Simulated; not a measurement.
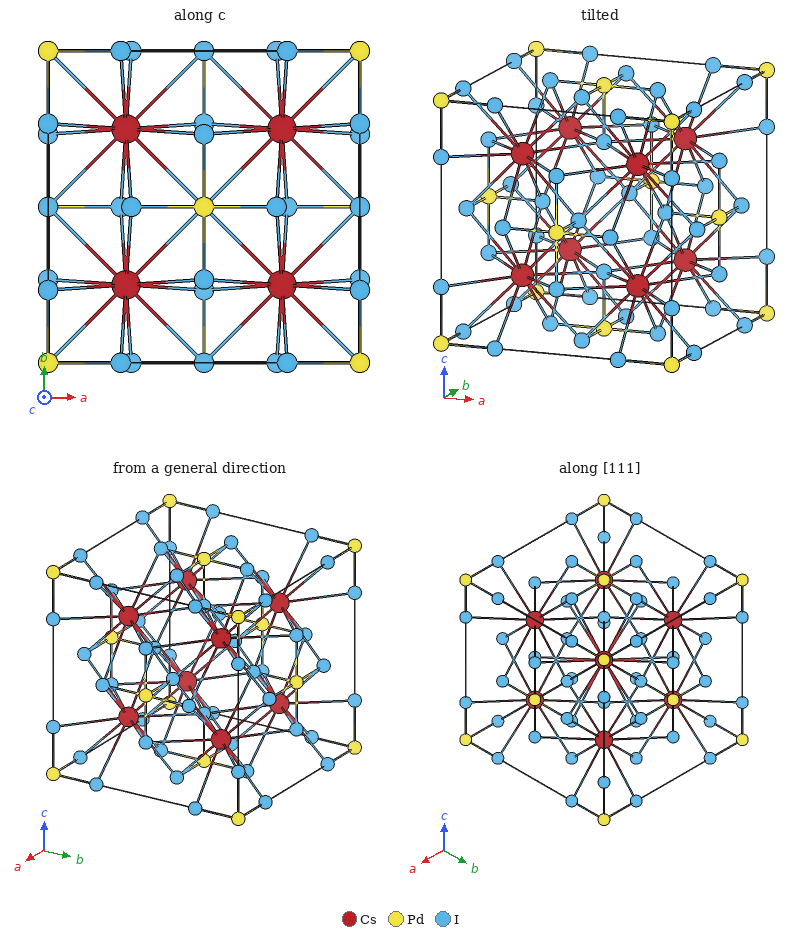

We look at a ball-and-stick model of the crystal along the c axis, slightly off an axis, from a general direction and along [111]. The lines enclose the conventional unit cell; boundary atoms appear with their images.

The bonds drawn are Cs–I up to 4.98 Å, I–Pd up to 3.43 Å (cut-off distances).

The composition is Cs₂PdI₆.

Q: Describe the environment of the I atoms.

A: Each I has four Cs and one Pd in a distorted square pyramidal arrangement.

Q: Describe the environment of the Cs atoms.

A: Each Cs has twelve I in a cuboctahedral arrangement.

Q: What kind of network do the bonds form?

A: With all bonds counted the structure is a three-dimensional framework. Leaving out the bonds to Cs, what remains is separate PdI6 groups.

The structure comes from a measured structure from the Crystallography Open Database. It is drawn as it came out of a relaxation with DFT PBE, scalar-relativistic, plane waves, PAW.

Run time: the PBE cell relaxation behind this (9 atoms in its input) took 2.6 min of wall time on one thread of Intel Xeon Platinum 8488C (Sapphire Rapids), with a peak memory of 0.94 GiB. The host was shared with other jobs. The program was a development build.
